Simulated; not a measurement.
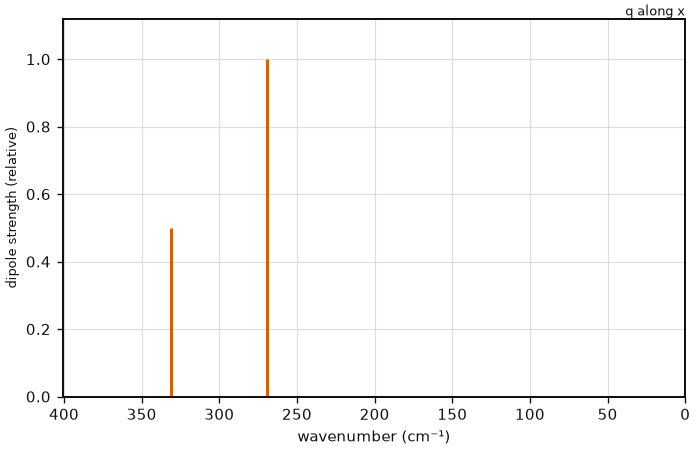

The figure shows the polar optical modes, transverse and longitudinal, approaching the zone centre along x. The spectrum is scaled to its strongest line.

Computed with an electronic-structure code: optical phonons of an insulator on the approach to the zone centre along x, y and z with the field of polar modes, imaginary frequencies are negative; plane waves with PAW datasets. Level: PBEsol, no spin polarisation.

For which of these solids was it computed?
A. BN, F-43m (No. 216), 5.9 Å³/atom
B. ZnS, F-43m (No. 216), 19.6 Å³/atom
C. ZnSe, F-43m (No. 216), 21.9 Å³/atom
D. GaN, F-43m (No. 216), 11.6 Å³/atom

Answer. B, ZnS: strongest line at 269.1, highest clear line at 331.2 cm⁻¹. The others give: ZnSe, strongest line at 216.2, highest clear line at 252.1 cm⁻¹; BN, strongest line at 1046.6, highest clear line at 1277.9 cm⁻¹; GaN, strongest line at 520.9, highest clear line at 694.5 cm⁻¹.

For GaN, limits of the calculation: response not fully shown to be converged on the k mesh.

For ZnSe, limits of the calculation: response not fully shown to be converged on the k mesh.

Cost: 4 timed runs behind this (PBEsol phonon) needed 40 s to 1.7 min of wall time each, on one thread of various AMD EPYC, Arm Neoverse and Intel Xeon processors. The hosts were shared with other jobs. The program was a development build.
